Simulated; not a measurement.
The coordinates of a crystal:

```cif
data_structure
_symmetry_space_group_name_H-M 'P 1'
_symmetry_Int_Tables_number 1
_cell_length_a 4.5105
_cell_length_b 4.5236
_cell_length_c 4.6213
_cell_angle_alpha 89.181
_cell_angle_beta 88.203
_cell_angle_gamma 88.949
_cell_volume 94.22
loop_
_atom_site_label
_atom_site_type_symbol
_atom_site_symmetry_multiplicity
_atom_site_Wyckoff_symbol
_atom_site_fract_x
_atom_site_fract_y
_atom_site_fract_z
_atom_site_occupancy
Hf1 Hf 1 a 0.49001 0.47339 0.99880 1
Hf2 Hf 1 a 0.48318 0.00063 0.50383 1
Hf3 Hf 1 a 0.00800 0.51706 0.49472 1
Hf4 Hf 1 a 0.01880 0.00892 0.00265 1
N1 N 1 a 0.02859 0.49094 0.97613 1
N2 N 1 a 0.49671 0.96072 0.00989 1
N3 N 1 a 0.00732 0.01328 0.50019 1
N4 N 1 a 0.49824 0.48671 0.47683 1
```

**Give a crystallographic description of this input.**

The compound is HfN. Apart from translations it has no symmetry (space group P1). It is a distorted form of a face-centred cubic structure, space group Fm-3m (No. 225) within 0.45 Å: rock salt (NaCl type). Counting shared atoms by their share gives 4 Hf, 4 N, or 8 atoms.

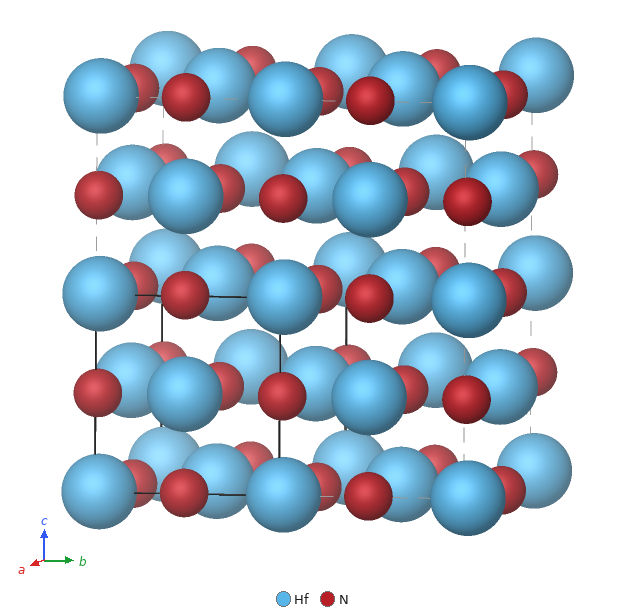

The image is a spheres-only drawing of a crystal, viewed slightly off an axis. Solid lines give the unit cell, repeated here 1×2×2 times.

It derives from a structure as deposited in the Crystallography Open Database. The cell was then strained or its atoms displaced on purpose. It was run through an electronic-structure code as a DFT input.

At this level of theory the cell isn't at rest (stretched, at -5 GPa and force components up to 2.0 eV/Å), so its distances can differ from those at equilibrium, the more so the softer the solid.

Cost: the PBEsol single point behind this (8 atoms in its input) took 3.9 min of wall time on one thread of Intel Xeon 6975P-C (Granite Rapids), with a peak memory of 2.3 GiB. Command: `dft run input.yaml --threads 1 --pin off --max-ram 2560MiB --backend cpu --events-out ev --progress --plain --runs-dir out`. The host was shared with other jobs. The program was a development build.
